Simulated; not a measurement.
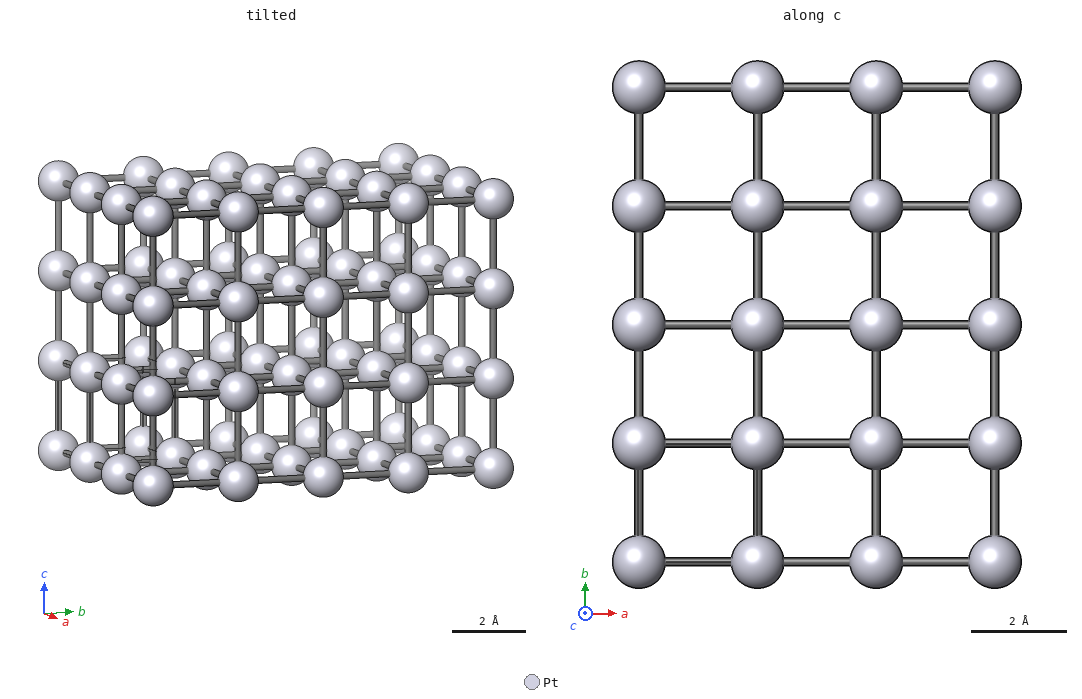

Shown here is a ball-and-stick view of the crystal, taken slightly off an axis and along the c axis. Solid lines give the conventional unit cell, repeated here 3×4×3 times.

- The element is platinum.
- The structure has Pm-3m (No. 221) symmetry and a primitive cubic lattice.
- Its structure type: simple cubic (α-Po type).
- The cell holds one atom.
- About every Pt there are six Pt in an octahedral arrangement at about 2.5 Å.
- The bonds build a three-dimensional framework.

The cell started as a structure listed in the Materials Project. The cell was then strained or its atoms displaced on purpose. It went into a calculation with the program.

At this level of theory the run's own cell isn't at rest (compressed, at 23 GPa), so its distances can differ from those at equilibrium, the more so the softer the solid.

Cost: the PBEsol single point behind this took 3.3 s of wall time on one thread of Intel Xeon Platinum 8488C (Sapphire Rapids), with a peak memory of 0.42 GiB. The host was shared, and the program was a development build.
